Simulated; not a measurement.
**NaCuO2: single-point calculation (part 1 of 2)**

- system: NaCuO2 (C2/m, 4 atoms in the cell)
- method: DFT PBE, scalar-relativistic, plane waves, PAW, spin-polarised

The structure derives from an entry of the Crystallography Open Database. It belongs to a series of runs on one base structure; here: volume fm: 1.06 V/V0. Figures and captions count atoms from 1; the log counts them from 0 in places.

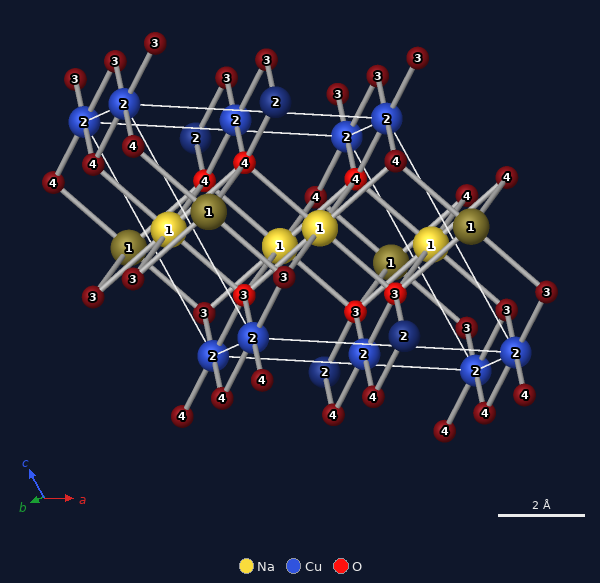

Fig. 1: The input geometry (ball-and-stick view of the cell 2 times as large as that of the calculation, set on its symmetry axes, seen at an oblique angle; neighbours outside the cell are drawn fainter; atoms are numbered from 1 in the order of the input). An atom can appear more than once, as a periodic image.

Input:
```yaml
crystal:
  lattice:
    - [3.2393381884, -1.400948018, 0.0]
    - [3.2393381884, 1.400948018, 0.0]
    - [-3.1828181388, 0.0, 5.3487126162]
  atoms:
    - { symbol: Na, position: [0.5, 0.5, 0.5] }
    - { symbol: Cu, position: [0.0, 0.0, 0.0], spin: 2.5 }
    - { symbol: O, position: [0.655, 0.655, 0.23] }
    - { symbol: O, position: [0.345, 0.345, 0.77] }
basis:
  ecutwfc: 420
kpoints:
  mp_grid: { grid: [14, 14, 8] }
hamiltonian:
  xc: pbe
scf:
  occupations: { method: gaussian, width: 0.02 }
output:
  forces: true
  stress: true
  eigenvalues: true
  populations: true
  write_density: true
  write_potential: true
  elf: true
  volumetric_format: npy
magnetization:
  spin_polarized: true
```

Command:
```bash
dft run input.yaml --threads 1 --pin off --max-ram 2560MiB --backend cpu --events-out ev --progress --plain --runs-dir out
```

The program's output:
```
Engine: dft, x86_64-unknown-linux-gnu
Pseudopotentials: kind: paw
Pseudopotential: Na, paw, valence charge 9, recommended cutoff 420 eV (normal), Na.paw
Pseudopotential: Cu, paw, valence charge 19, recommended cutoff 420 eV (normal), Cu.paw
Pseudopotential: O, paw, valence charge 6, recommended cutoff 420 eV (normal), O.paw
Functional definition: PBE
  parameter kappa = 0.804
  parameter beta = 0.06672455060314922
  exchange = pbe_x(kappa = kappa, mu = beta*pi^2/3)
  correlation = pbe_c(beta = beta)
Crystal: 4 atoms, lattice volume = 48.546 Å³
Basis set: ecut = 420 eV, 949 PW (Γ), exchange–correlation on 48×48×90 points (8 copies of the dense FFT grid, shifted against one another)
Bands: 26, of which v1, the nominal top of the filled ones, is band 20 counted from 1 (19 counted from 0)
Symmetry: 4 space group operations
Space group: C2/m (ITA 12), of the structure as read, at distance tolerance 3.6e-5 Å
Magnetic group: BNS 12.58 (UNI 65), of the structure as read, at distance tolerance 3.6e-5 Å
k-points: 429 of 1568
Non-local potential: Na, projectors of the file, l = 0: 3, l = 1: 2, l = 2: 1
Non-local potential: Cu, projectors of the file, l = 0: 3, l = 1: 2, l = 2: 3, l = 3: 1
Non-local potential: O, projectors of the file, l = 0: 2, l = 1: 2, l = 2: 1
PAW form: soft (Blöchl's): semilocal exchange-correlation on the pseudo side does not see the compensation charge
PAW one-centre angular grid: Na, 110 points (default); XC on 64 Gauss nodes
PAW one-centre angular grid: Cu, 590 points (default); XC on 64 Gauss nodes
PAW one-centre angular grid: O, 110 points (default); XC on 64 Gauss nodes
Initial density: superposition of atomic densities (chi_scale 0.1, normalization cell, long waves kept (reshape's long-wave potential 0.05 eV rms))
Starting moments: Σ|m| = 2.5 μB on 1 of 4 sites
Initial wavefunctions: pseudopotential atomic-orbital guess
Functional: x = pbe(κ = 0.804, μ = 0.2195149727645171), c = pbe(β = 0.06672455060314922)
SCF iter   1: F=—  HF=-9245.132641 eV  |F-HF|=—  |Δ(HF+E_count)|=         —  Δρ=1.78e-1 (↑1.78e-1 ↓1.22e-1)  dr2=4.03e0  dr2_m=9.21e0  M=0.226 μB ∫|m|=0.612 μB  β_m=0.30  ethr=3.10e-3  ⟨swp⟩=5.6  Hψ=89737  notcnv=0
preconditioner: auto → Kerker (q_TF=auto, 2.642 Å⁻¹)  [metal: Δε(μ)=0.001 eV  Ē_g=17.236 eV  σ=0.020 eV  W_gap=0.02  n_scr=18 (ndim 8)  ℏωp=29.2 eV  f_vac=0.000  D(μ)=3.58/eV (n_scr^D=32)]
spin=Collinear: Kerker preconditioning applied to the charge; magnetization (m = ρ↑ − ρ↓) channel mixes plain (no charge-response kernel on spin).
SCF iter   2: F=—  HF=-9245.292275 eV  |F-HF|=—  |Δ(HF+E_count)|=   1.60e-1  Δρ=1.21e-1 (↑1.21e-1 ↓1.13e-1)  dr2=1.61e0  dr2_m=5.65e0  M=0.062 μB ∫|m|=0.487 μB  β_m=0.30  ethr=3.10e-3  ⟨swp⟩=2.2  Hψ=41896  notcnv=0  defer=1381
SCF iter   3: F=—  HF=-9245.325580 eV  |F-HF|=—  |Δ(HF+E_count)|=   3.33e-2  Δρ=9.84e-2 (↑9.84e-2 ↓7.02e-2)  dr2=1.16e0  dr2_m=3.06e0  M=0.047 μB ∫|m|=0.413 μB  β_m=0.30  ethr=3.10e-3  ⟨swp⟩=2.1  Hψ=37240  notcnv=0  defer=1381
SCF iter   4: F=—  HF=-9245.286183 eV  |F-HF|=—  |Δ(HF+E_count)|=   3.94e-2  Δρ=6.43e-2 (↑6.43e-2 ↓5.94e-2)  dr2=2.82e-1  dr2_m=1.67e0  M=0.044 μB ∫|m|=0.339 μB  β_m=0.30  ethr=2.90e-3  ⟨swp⟩=2.0  Hψ=32954  notcnv=0  defer=1408
SCF iter   5: F=—  HF=-9245.288167 eV  |F-HF|=—  |Δ(HF+E_count)|=   1.98e-3  Δρ=5.20e-2 (↑4.29e-2 ↓5.20e-2)  dr2=7.82e-2  dr2_m=9.89e-1  M=0.013 μB ∫|m|=0.271 μB  β_m=0.30  ethr=7.05e-4  ⟨swp⟩=2.4  Hψ=38451  notcnv=0  defer=1408
SCF iter   6: F=—  HF=-9245.345668 eV  |F-HF|=—  |Δ(HF+E_count)|=   5.75e-2  Δρ=4.17e-2 (↑3.05e-2 ↓4.17e-2)  dr2=6.58e-2  dr2_m=5.71e-1  M=0.001 μB ∫|m|=0.219 μB  β_m=0.30  ethr=1.96e-4  ⟨swp⟩=2.7  Hψ=39421  notcnv=0  defer=1403
SCF iter   7: F=—  HF=-9245.375210 eV  |F-HF|=—  |Δ(HF+E_count)|=   2.95e-2  Δρ=2.90e-2 (↑2.52e-2 ↓2.90e-2)  dr2=1.26e-2  dr2_m=3.25e-1  M=0.000 μB ∫|m|=0.176 μB  β_m=0.30  ethr=1.65e-4  ⟨swp⟩=2.6  Hψ=34495  notcnv=0  defer=1401
SCF iter   8: F=—  HF=-9245.390584 eV  |F-HF|=—  |Δ(HF+E_count)|=   1.54e-2  Δρ=2.22e-2 (↑2.22e-2 ↓1.85e-2)  dr2=5.00e-3  dr2_m=1.84e-1  M=0.000 μB ∫|m|=0.145 μB  β_m=0.30  ethr=3.15e-5  ⟨swp⟩=2.0  Hψ=39405  notcnv=0  defer=1405
Mixer restart at iter 8: flushing history
spin-set hold released at iteration 8 (site moments contracting): the magnetisation degrees of freedom join the quasi-Newton model from the next iteration; the mixer history was flushed
SCF iter   9: F=—  HF=-9245.402324 eV  |F-HF|=—  |Δ(HF+E_count)|=   1.17e-2  Δρ=1.64e-2 (↑1.64e-2 ↓1.45e-2)  dr2=1.81e-3  dr2_m=1.07e-1  M=0.000 μB ∫|m|=0.118 μB  β_m=0.65  ethr=1.25e-5  ⟨swp⟩=2.0  Hψ=29543  notcnv=0  defer=1405
SCF iter  10: F=—  HF=-9245.424428 eV  |F-HF|=—  |Δ(HF+E_count)|=   2.21e-2  Δρ=5.55e-3 (↑5.55e-3 ↓3.61e-3)  dr2=2.81e-2  dr2_m=6.13e-4  M=0.000 μB ∫|m|=0.024 μB  β_m=0.48  ethr=4.53e-6  ⟨swp⟩=2.1  Hψ=41988  notcnv=0  defer=1406
SCF iter  11: F=—  HF=-9245.419670 eV  |F-HF|=—  |Δ(HF+E_count)|=   4.76e-3  Δρ=1.23e-3 (↑8.16e-4 ↓1.23e-3)  dr2=3.04e-4  dr2_m=4.40e-4  M=0.000 μB ∫|m|=0.022 μB  β_m=0.74  ethr=4.53e-6  ⟨swp⟩=2.0  Hψ=45342  notcnv=0  defer=1408
SCF iter  12: F=—  HF=-9245.420049 eV  |F-HF|=—  |Δ(HF+E_count)|=   3.79e-4  Δρ=6.80e-4 (↑3.86e-4 ↓6.80e-4)  dr2=1.67e-4  dr2_m=1.10e-4  M=0.000 μB ∫|m|=0.011 μB  β_m=0.87  ethr=7.61e-7  ⟨swp⟩=2.0  Hψ=33112  notcnv=0  defer=1409
SCF iter  13: F=—  HF=-9245.420162 eV  |F-HF|=—  |Δ(HF+E_count)|=   1.13e-4  Δρ=2.81e-4 (↑2.60e-4 ↓2.81e-4)  dr2=1.15e-4  dr2_m=6.19e-7  M=0.000 μB ∫|m|=0.001 μB  β_m=0.93  ethr=4.17e-7  ⟨swp⟩=2.1  Hψ=30868  notcnv=0  defer=1409
SCF iter  14: F=—  HF=-9245.420147 eV  |F-HF|=—  |Δ(HF+E_count)|=   1.50e-5  Δρ=1.70e-4 (↑1.41e-4 ↓1.70e-4)  dr2=5.24e-5  dr2_m=1.16e-7  M=0.000 μB ∫|m|=0.000 μB  β_m=0.97  ethr=2.86e-7  ⟨swp⟩=2.0  Hψ=28611  notcnv=0  defer=1409
SCF iter  15: F=—  HF=-9245.420127 eV  |F-HF|=—  |Δ(HF+E_count)|=   1.97e-5  Δρ=1.36e-4 (↑1.09e-4 ↓1.36e-4)  dr2=3.07e-5  dr2_m=1.09e-7  M=0.000 μB ∫|m|=0.000 μB  β_m=0.81  ethr=1.31e-7  ⟨swp⟩=1.0  Hψ=21005  notcnv=0  defer=1409
SCF iter  16: F=—  HF=-9245.420122 eV  |F-HF|=—  |Δ(HF+E_count)|=   5.75e-6  Δρ=1.66e-5 (↑1.66e-5 ↓1.43e-5)  dr2=7.85e-7  dr2_m=5.87e-8  M=0.000 μB ∫|m|=0.000 μB  β_m=0.91  ethr=7.68e-8  ⟨swp⟩=2.5  Hψ=34521  notcnv=0  defer=1409
SCF iter  17: F=—  HF=-9245.420121 eV  |F-HF|=—  |Δ(HF+E_count)|=   9.79e-8  Δρ=8.58e-6 (↑3.99e-6 ↓8.58e-6)  dr2=5.72e-8  dr2_m=6.06e-9  M=0.000 μB ∫|m|=0.000 μB  β_m=0.87  ethr=2.50e-10  ⟨swp⟩=11.8  Hψ=151719  notcnv=0
SCF iter  18: F=—  HF=-9245.420121 eV  |F-HF|=—  |Δ(HF+E_count)|=   1.38e-8  Δρ=3.26e-6 (↑3.26e-6 ↓1.40e-6)  dr2=6.24e-9  dr2_m=6.54e-10  M=0.000 μB ∫|m|=0.000 μB  β_m=0.79  ethr=1.43e-10  ⟨swp⟩=6.9  Hψ=113149  notcnv=0
SCF iter  19: F=—  HF=-9245.420121 eV  |F-HF|=—  |Δ(HF+E_count)|=   1.86e-9  Δρ=9.86e-7 (↑9.86e-7 ↓9.76e-7)  dr2=8.92e-10  dr2_m=2.22e-10  M=0.000 μB ∫|m|=0.000 μB  β_m=0.90  ethr=1.56e-11  ⟨swp⟩=6.0  Hψ=103654  notcnv=0
SCF iter  20: F=-9245.420121 eV  HF=-9245.420121 eV  |F-HF|=2.55e-11  |Δ(HF+E_count)|=  2.95e-10  Δρ=1.65e-7 (↑1.65e-7 ↓1.46e-7)  dr2=5.16e-11  dr2_m=2.34e-12  M=0.000 μB ∫|m|=0.000 μB  ethr=2.23e-12  ⟨swp⟩=5.2  Hψ=91315  notcnv=0
SCF 1 converged in 20 iterations: F = -9245.420121 eV  dr2 = 5.16e-11
  greatest PAW one-centre occupation: 1.000 electrons in one spin orbital (limit 2), on the Cu atom at site 1 (counted from 0), in its partial waves of l = 0
```

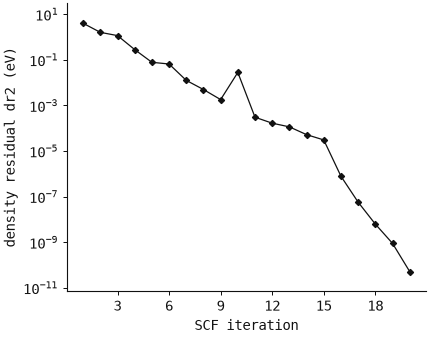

Fig. 2: Convergence of the self-consistent field: density residual dr2 against the SCF iteration. The residual comes down, with one marked jump up, by a factor of about 15, at step 10.

```
WARN: the starting moments were not kept: the SCF closed with an absolute magnetisation of 1.9e-6 μB, where they sum to 2.5 μB in size (1 site). That is at most 0.1 of that sum. Measured as dr2_m measures the in/out step, that magnetisation stands 1.8e-12 eV from none, at or under the dr2_threshold of 1.0e-7 eV: it is no larger than a step whose dr2_m would equal this threshold. The system may hold no moment; this SCF shows only that its start led to no more than that. To try another start: raise the starting moments (crystal.atoms[].spin, magnetization.per_species, magnetization.initial_magnetization, or on a non-collinear deck that types none of these the spinor_matrix: blocks that start its atoms; where the total moment is fixed, keep their sum and leave initial_magnetization as it is; typed ones take the place of any that the run laid by itself, positive ones on a crystal's lanthanoids without a Hubbard term where scf.initial_density.shell_occupations: [] is typed) or, if the notice of its spin-set hold's release reads "site moments contracting" or "site moments show no strong build", lengthen the hold (scf.mixing.spin_hold: { on: { confirm: 4 } }). Each may lead to a state that holds a moment. A second SCF, from the converged charge density, with the starting moments and any scf.initial_density.shell_occupations laid on it anew, would have followed, and was not run: the deck does not ask for one (magnetization.retry_lost_moments is false, the default). To let it run, set magnetization.retry_lost_moments: true and run the deck again, where that key's refused combinations let it; where memory then withholds it, that run's warning says so.
SCF converged after 20 iterations
Magnetization: 0.0000 μB (20.0000 up, 20.0000 down)
Absolute magnetization: 0.0000 μB (∫|ρ↑−ρ↓|, with the PAW one-centre terms)
Spin contamination: 0.0000 ħ² per cell (⟨S²⟩ above its minimum at these occupations)
Per-site moments (μB) at R_I (Å): [(-1.0759238299666243e-9, 0.9725221070137149), (1.089240693466799e-7, 0.7772227749305133), (-4.146378499805189e-8, 0.7772227749305133), (-4.14637852238256e-8, 0.7772227749305133)]
Free energy (F): -9245.420121 eV
Harris-Foulkes:  -9245.420121 eV  (|F-HF|=2.55e-11)
Internal energy: -9245.420121 eV  (E = F + TS)
E sigma→0 (E₀):  -9245.420121 eV
Fermi energy:    6.281139 eV
```

The PBE single point behind this (4 atoms in its input) needed 34 s of wall time on one thread of AMD EPYC 9R45 (Zen 5), with a peak memory of 0.93 GiB. The host was shared, so the time is rough. The program was a development build.
